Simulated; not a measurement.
SiO₂

The calculation's input:

```
crystal:
  lattice:
    - [-2.62333646, 4.776753505, 4.441674725]
    - [2.62333646, -4.776753505, 4.441674725]
    - [2.62333646, 4.776753505, -4.441674725]
  atoms:
    - { symbol: Si, position: [0.9295488, 0.84494489, 0.08460391] }
    - { symbol: Si, position: [0.73965902, 0.15505511, 0.58460391] }
    - { symbol: Si, position: [0.0704512, 0.15505511, 0.91539609] }
    - { symbol: Si, position: [0.26034098, 0.84494489, 0.41539609] }
    - { symbol: O, position: [0.13068887, 0.88068887, 0.25] }
    - { symbol: O, position: [0.86931113, 0.11931113, 0.75] }
    - { symbol: O, position: [0.79317541, 0.5, 0.79317541] }
    - { symbol: O, position: [0.20682459, 0.0, 0.70682459] }
    - { symbol: O, position: [0.20682459, 0.5, 0.20682459] }
    - { symbol: O, position: [0.79317541, 0.0, 0.29317541] }
    - { symbol: O, position: [0.0, 0.0, 0.0] }
    - { symbol: O, position: [0.5, 0.0, 0.5] }
basis:
  ecutwfc: 500
kpoints:
  mp_grid: { grid: [6, 6, 6] }
hamiltonian:
  xc: r2scan
scf:
  occupations: { method: gaussian, width: 0.02 }
output:
  forces: true
  stress: true
  eigenvalues: true
  populations: true
  write_density: true
  write_potential: true
  elf: true
  volumetric_format: npy
```

Command:

```sh
dft run input.yaml --threads 2 --pin off --max-ram 5120MiB --backend cpu --events-out ev --progress --plain --runs-dir out
```

Below, planes, directions and counts refer to the conventional cell (a = 5.25 Å, b = 9.55 Å, c = 8.88 Å, α = 90.00°, β = 90.00°, γ = 90.00°).

Space group Imma; a cell that goes back to a database of computed crystals (as listed there, or changed since), not necessarily the ambient phase.

These are results of DFT r2SCAN, scalar-relativistic, plane waves, PAW, not measurements.

In a PAW calculation such maps are meaningful between the atoms, not at the nuclei.

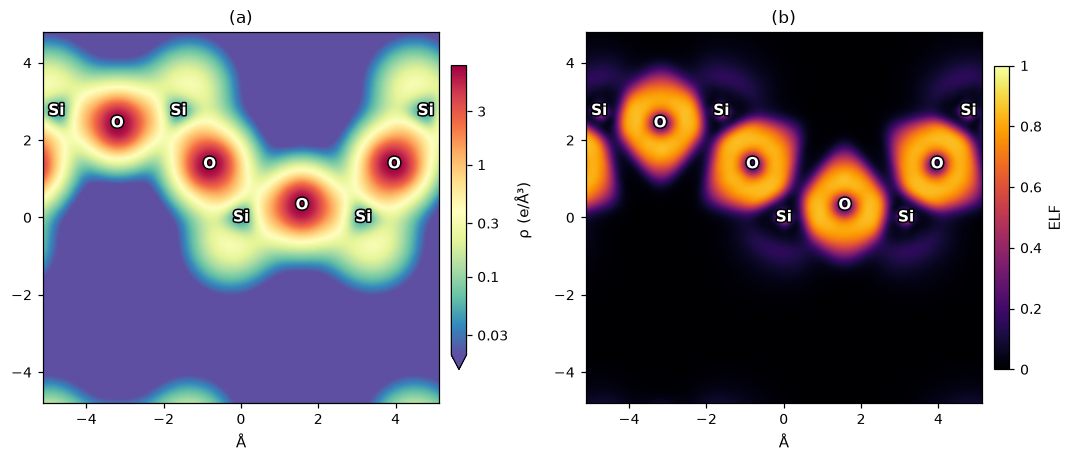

Figure 1. (a) valence electron density; (b) electron localisation function on the (100) plane of the conventional cell.

Q: Interpret the plot.

A:
- The plane passes through Si and O nuclei.
- Si–O (1.60 Å): the density is about 1.3 e/Å³ at the midpoint; the ELF peaks at about 0.85 between the atoms (a short, strongly polar bond).
- The density dies away to nearly zero in the voids.
- The ELF also peaks beside O, away from the bonds: lone-pair regions.

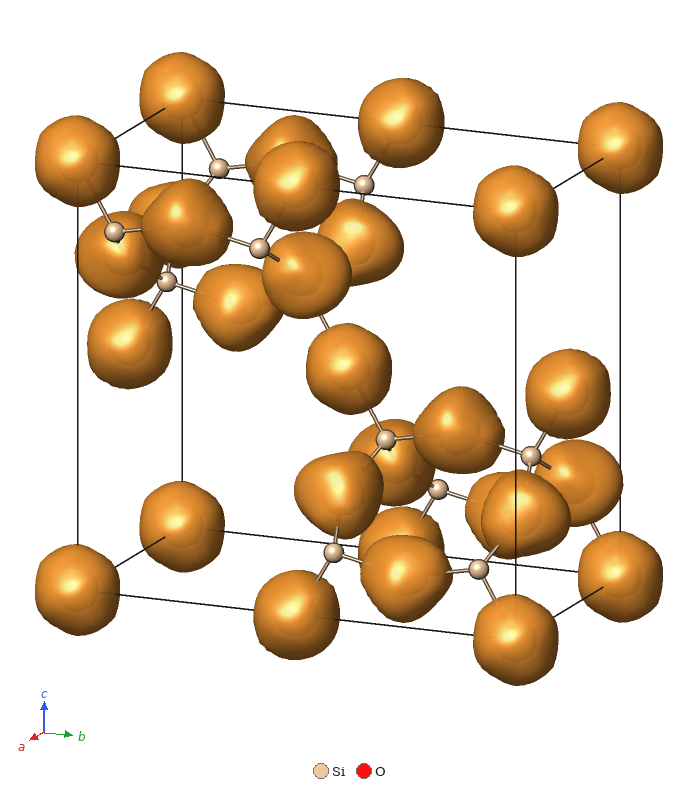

Figure 2. Isosurface of the ELF at 0.75 (orange), seen slightly off an axis. Core shells and regions of very low density are left out. Sticks mark near contacts.

Q: Describe the localisation domains.

A: The ELF exceeds this value in 16 regions on O in which the atom's valence shell and bonds are merged, counted in one cell of 24 atoms. Regions shared between cells count once.

Q: Metal or insulator at this level of theory?

A: It is gapped, with a Kohn–Sham gap of 6.2 eV at the computed k-points, an upper bound to the gap of this method.

Run time: the r2SCAN single point behind this (12 atoms in its input) took 14 s of wall time on 2 threads of AMD EPYC 9R45 (Zen 5), with a peak memory of 1.4 GiB. The host was shared, and the program was a development build.
